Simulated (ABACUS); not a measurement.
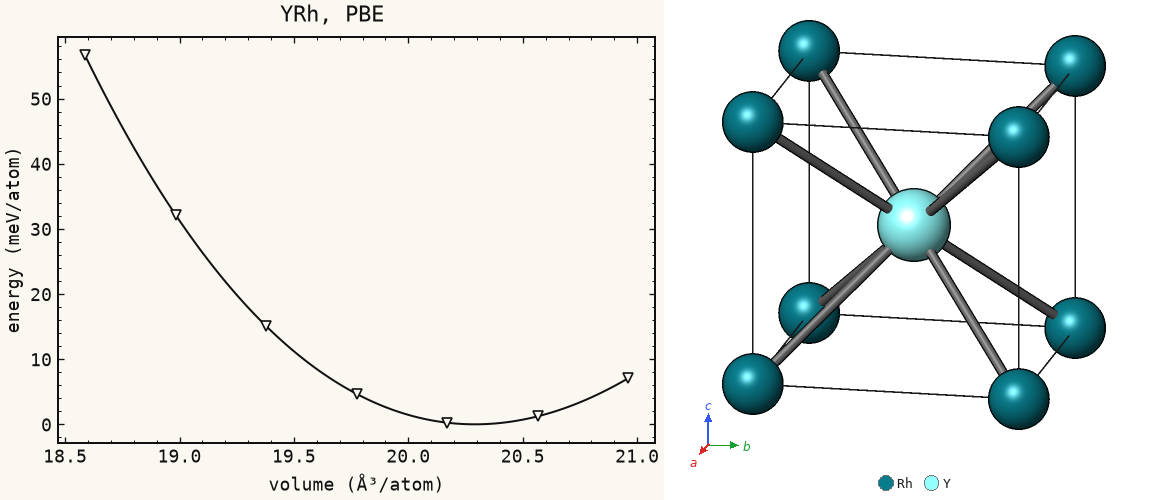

The figure shows the energy against volume for YRh, space group Pm-3m (No. 221). The conventional cell is drawn beside the plot.

The given structure:
```
Rh Y
1.0
     3.40700    0.00000    0.00000
     0.00000    3.40700    0.00000
     0.00000    0.00000    3.40700
Rh Y
1 1
Direct
  0.00000 0.00000 0.00000
  0.50000 0.50000 0.50000
```

Computed with ABACUS 3.10.1: DFT in plane waves or numerical atomic orbitals with pseudopotentials, no spin polarisation; energies at scaled volumes of the given cell, shape and fractions fixed, counted from the fit's minimum, third-order Birch-Murnaghan fit. Level: PBE.

- k mesh: 8×8×8
- occupations: Fermi–Dirac
- smearing width: 0.05 eV
- potentials: PseudoDojo NC SR 0.4.1 PBE standard
- wave cutoff: 1211 eV
- density cutoff: 4844 eV
- program settings: basis pw

This calculation gives: equilibrium volume 20.29 Å³/atom and bulk modulus 108 GPa.

Now Y is replaced by Ti on all its sites, which gives TiRh in the same structure. The second calculation uses k mesh 9×9×9. How do these quantities change?

The equilibrium volume falls from 20.29 to 15.06 Å³/atom (−26 %) and the bulk modulus rises from 108 to 187 GPa (+73 %).

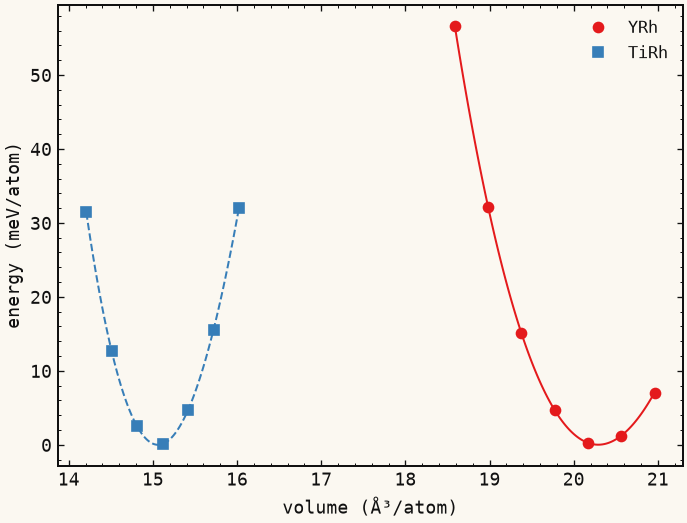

The two results together.

V0 and the bulk modulus come from third-order Birch–Murnaghan fits.

Time and hardware: 16 timed runs behind this (PBE equation of state; inputs of 2 atoms) took 9.6 to 81 s of wall time each (median 11 s), on 4 MPI ranks of AMD EPYC 7R43 (Zen 3) or Intel Xeon Platinum 8259CL (Skylake/Cascade Lake). Launch command: `OMP_NUM_THREADS=1 mpirun -np 4 abacus > log`. The hosts were shared, so the times are rough.
